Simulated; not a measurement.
Given this structure:

```xyz
4
Lattice="3.7235 0.0000 0.0000 0.0000 3.7235 0.0000 0.0000 0.0000 3.7235" Properties=species:S:1:pos:R:3 pbc="T T T"
Cu    0.0000    0.0000    0.0000
Cu    0.0000    1.8617    1.8617
Cu    1.8617    0.0000    1.8617
Cu    1.8617    1.8617    0.0000
```

Question: What does this file describe?

Answer: The element is copper. The symmetry is that of Fm-3m (No. 225), on a face-centred cubic lattice. Its structure type: face-centred cubic (Cu type). The cell holds four atoms. Each Cu atom is coordinated by twelve Cu in a cuboctahedral arrangement at 2.63 Å. The bonds build a three-dimensional framework.

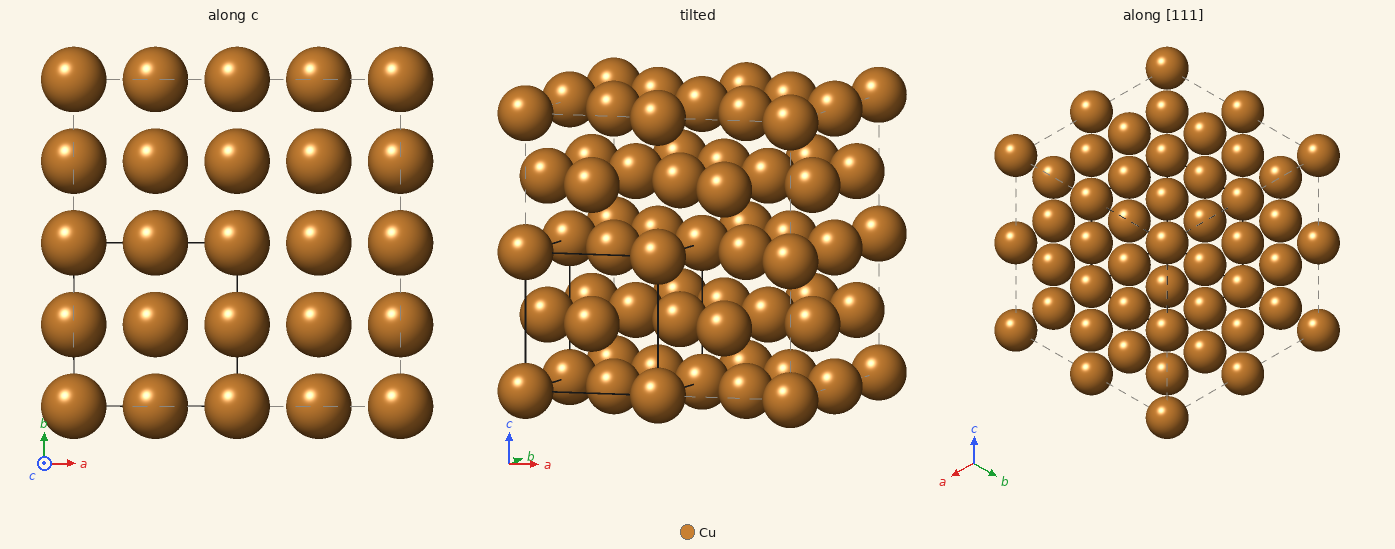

The structure above is drawn in spheres-only style and viewed along the c axis, slightly off an axis and along [111]. The picture spans 2×2×2 cells, one conventional unit cell being drawn with solid lines.

The structure was taken from a structure as deposited in the Crystallography Open Database. The cell was then strained or its atoms displaced on purpose. The program was used for an electronic-structure calculation on it.

At this level of theory the run's own cell isn't at rest (stretched, at -16 GPa), so its distances can differ from those at equilibrium, the more so the softer the solid.

The PBEsol single point behind this needed 3.3 s of wall time on one thread of Arm Neoverse V1, with a peak memory of 0.31 GiB. Launch command: `dft run input.yaml --threads 1 --pin off --max-ram 2560MiB --backend cpu --events-out ev --progress --plain --runs-dir out`. The host was shared, and the program was a development build.
